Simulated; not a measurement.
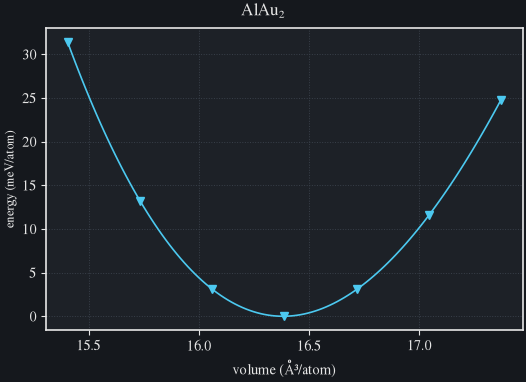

Plotted: energy against volume for AlAu₂, space group I4/mmm (No. 139).

The given structure:
```xyz
3
Lattice="-1.6715 1.6715 4.3991 1.6715 -1.6715 4.3991 1.6715 1.6715 -4.3991" Properties=species:S:1:pos:R:3 pbc="T T T"
Au    0.0000    0.0000    3.0242
Au    0.0000    0.0000    5.7740
Al    0.0000    0.0000    0.0000
```

Computed with an electronic-structure code: plane-wave DFT, no spin polarisation; energies at scaled volumes of the given cell, shape and fractions fixed, counted from the fit's minimum, third-order Birch-Murnaghan fit. Level: r2SCAN.

k mesh 11×11×11; occupations Fermi–Dirac; smearing width 0.05 eV; potentials built-in PAW; wave cutoff 500 eV; density cutoff 2000 eV.

This calculation gives: equilibrium volume 16.38 Å³/atom and bulk modulus 151 GPa.

Now the level changes from r2SCAN to LDA. The second calculation uses wave cutoff 420.0 eV. Predict the effect.

The equilibrium volume falls from 16.38 to 15.75 Å³/atom (−3.8 %) and the bulk modulus rises from 151 to 169 GPa (+12 %).

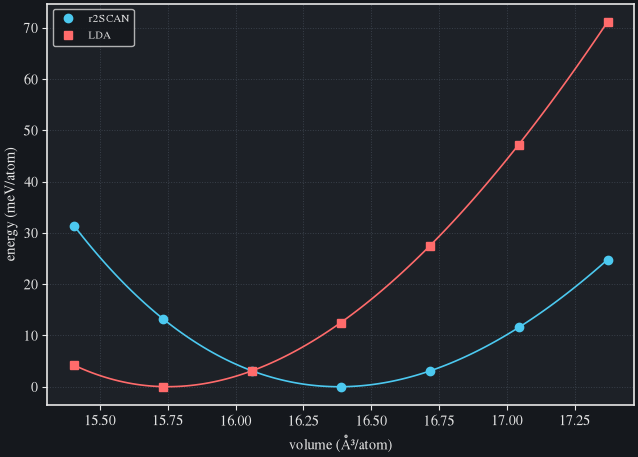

The two results together.

For both, limits of the calculation: spin-orbit coupling left out, heavy elements; the atomic fractions, and in a volume scan the shape, are frozen while scaling, which makes layered, chain and framework solids too stiff.

V0 and the bulk modulus come from third-order Birch–Murnaghan fits.

Wall time of the runs with 3 atoms in the input: LDA single point (7 runs), 2.9 to 4.5 s each; r2SCAN single point (7 runs), 7.6 to 15 s each; LDA equation of state, 24 s; r2SCAN equation of state, 70 s. They ran on 2 threads of Arm Neoverse V2. The times give a sense of scale, and aren't a controlled comparison. The hosts were shared, so the times are rough. The program was a development build.
